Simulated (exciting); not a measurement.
**Energy of As along an even scaling of the cell**

System: As (Pm-3m, 1 atom in the cell).
Method: Kohn-Sham DFT of a periodic cell, PBEsol, all-electron LAPW+lo, shipped species files, no spin polarisation (exciting sodium).

The 7 runs differ only in the geometry, by an even scaling of the cell at fixed fractional positions. The structure derives from a Materials Project entry.

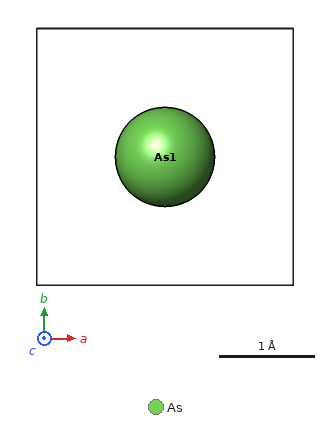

Figure 1. The structure of run 4 (ball-and-stick view of the cell of the calculation, along the c axis; atoms are numbered from 1 in the order of the input).

**Input of run 4**
```
<input>
  <title>As</title>
  <structure speciespath="./" tshift="false">
    <crystal scale="1">
      <basevect>5.109218025066 0.000000000000 0.000000000000</basevect>
      <basevect>0.000000000000 5.109218025066 0.000000000000</basevect>
      <basevect>0.000000000000 0.000000000000 5.109218025066</basevect>
    </crystal>
    <species speciesfile="As.xml" rmt="2">
      <atom coord="0.500000000000 0.500000000000 0.500000000000"/>
    </species>
  </structure>
  <groundstate do="fromscratch" ngridk="10 10 10" rgkmax="9" gmaxvr="14" lmaxapw="10" lmaxmat="10" lmaxvr="8" xctype="GGA_PBE_SOL" stype="Fermi Dirac" swidth="0.00183747" nempty="8" ValenceRelativity="iora*" epsengy="1e-05" epspot="1e-05" maxscl="60" tforce="true" outputlevel="normal"/>
  <properties>
    <chargedensityplot>
      <plot3d>
        <box grid="14 14 14">
          <origin coord="0 0 0"/>
          <point coord="1 0 0"/>
          <point coord="0 1 0"/>
          <point coord="0 0 1"/>
        </box>
      </plot3d>
    </chargedensityplot>
    <elfplot>
      <plot3d>
        <box grid="14 14 14">
          <origin coord="0 0 0"/>
          <point coord="1 0 0"/>
          <point coord="0 1 0"/>
          <point coord="0 0 1"/>
        </box>
      </plot3d>
    </elfplot>
    <exccplot>
      <plot3d>
        <box grid="14 14 14">
          <origin coord="0 0 0"/>
          <point coord="1 0 0"/>
          <point coord="0 1 0"/>
          <point coord="0 0 1"/>
        </box>
      </plot3d>
    </exccplot>
  </properties>
</input>
```

Command:
```bash
OMP_NUM_THREADS=1 exciting_smp
```

Run 6 has the same physical settings and fractional positions; its lattice vectors (Å) are:
```
   2.739261    0.000000    0.000000
   0.000000    2.739261    0.000000
   0.000000    0.000000    2.739261
```

**Results, with one run withheld**

```csv
run,volume per atom (Å³),"free energy per atom, from the lowest run given (meV)"
1,18.578,9.04
2,18.973,2.85
3,19.368,0.00
4,19.764,1.62
5,20.159,7.26
6,20.554,?
7,20.949,29.88
```

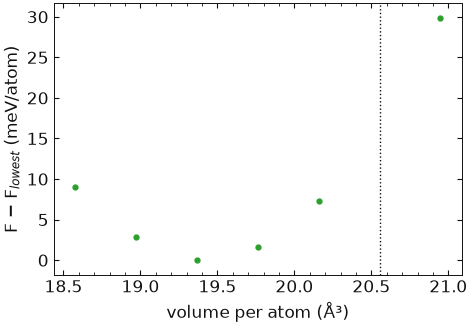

Figure 2. Free energy per atom of the runs given; the dotted line marks run 6.

Fit the runs given and predict run 6.

A cubic polynomial in V^(−2/3) (the Birch–Murnaghan form), fitted to the 6 runs given, misses them by at most 0.19 meV per atom. With x = V^(−2/3) − 0.13753 Å⁻², it reads F = 0.59163 − 1035.9 x + 5.9448e+05 x² − 1.0416e+07 x³ (meV per atom). At run 6 it gives 16.59 meV per atom, and the run itself gives 17.00. The fit has its minimum at 19.417 Å³ per atom, where V d²F/dV² gives 79.6 GPa: the bulk modulus at this level, since symmetry fixes the shape and the positions.

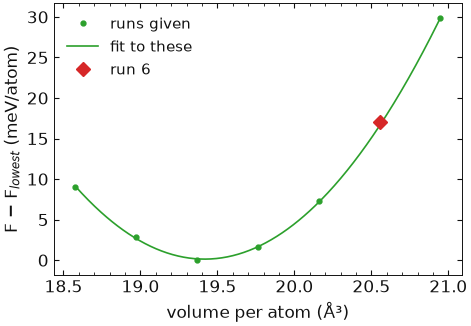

Figure 3. The fit and the withheld run.

**Some lines of the output (run 6)**
```
[...]
 Absolute change in total energy   (target) :  0.473911E-03  ( 0.100000E-04)
 Total energy                               :     -2259.51036613
 Fermi energy                               :         0.25571535
 DOS at Fermi energy (states/Ha/cell)       :         7.85144713
 Absolute change in total energy   (target) :  0.262998E-04  ( 0.100000E-04)
 Total energy                               :     -2259.51036809
 Fermi energy                               :         0.25571536
 DOS at Fermi energy (states/Ha/cell)       :         7.85144459
 Absolute change in total energy   (target) :  0.196616E-05  ( 0.100000E-04)
 Total energy                               :     -2259.51036800
 DOS at Fermi energy (states/Ha/cell)       :         7.85144454
 Absolute change in total energy   (target) :  0.948662E-07  ( 0.100000E-04)
 Total energy                               :     -2259.51036792
 DOS at Fermi energy (states/Ha/cell)       :         7.85144447
```

Wall time of the runs: PBEsol equation of state (6 runs), 25 to 38 s each; PBEsol single point, 39 s. They ran on one thread of Arm Neoverse V2. The times give a sense of scale, and aren't a controlled comparison. The hosts were shared, so the times are rough.
